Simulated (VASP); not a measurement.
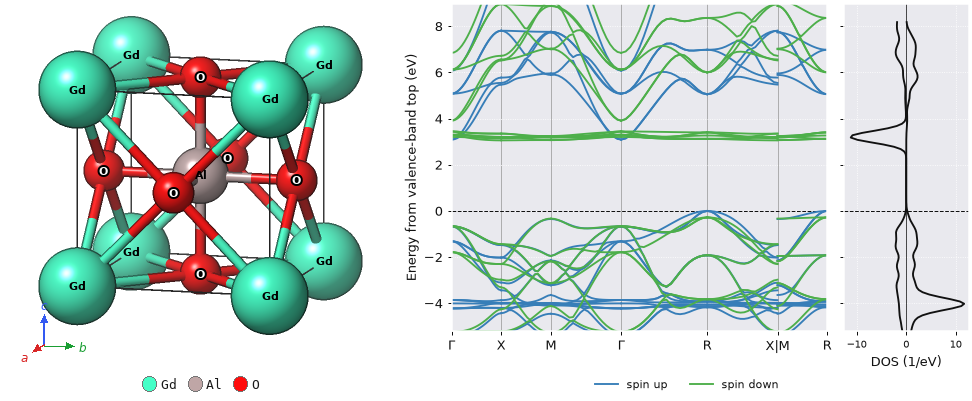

Band structure and density of states, beside the structure. Energies are counted from the top of the valence band. Spin-down states are drawn negative. The DOS curve is built from the levels of the k mesh with Gaussians 0.55 eV wide, which also blur the band edges; ripples of that width can come from the mesh.

Calculation on cubic perovskite-type GdAlO$_{3}$, space group Pm-3m, 5 atoms in the cell; cubic a = 3.735 Å.

Computed with VASP 6.6.1: r2SCAN, VASP PAW PBE potentials, release 64 (Gd, Al, O), collinear spin, ferromagnetic start, no spin-orbit coupling, 7×7×7 k mesh, 520 eV cutoff, Fermi-Dirac smearing of 0.05 eV.

Q: Metal, semiconductor or insulator, and what is the gap?

A: The bands leave a gap. The gap along this path is 3.06 eV and indirect, from the valence-band top at R to the conduction-band bottom at X; the smallest direct gap within one spin is 3.40 eV, at M. The top filled level has spin up and the bottom empty one spin down.

Q: What do the unequal spin channels mean for the moment?

A: The two spin channels differ: the cell has a net moment of 7.0 μB, with spin up in the majority.

The run ends ferromagnetic, with 7.00 μB a cell. The PAW data sets were made with another functional. A cell with one magnetic atom can't hold antiferromagnetic order, which such compounds often take. Spin-orbit coupling is left out, which matters for Gd. Semilocal functionals put the empty 4f levels of Gd too low. LDA, GGA and most meta-GGA functionals understate gaps. The cell is at −5 GPa in this functional. The cell comes from a database of computed structures, and whether it is the stable form of this composition wasn't checked.

Time and hardware: the r2SCAN band structure behind this (5 atoms in its input) took 12 min of wall time on one MPI rank of Intel Xeon Platinum 8488C (Sapphire Rapids). Command: `mpirun -np 1 vasp_std > vasp.out`. The host was shared, so the time is rough.
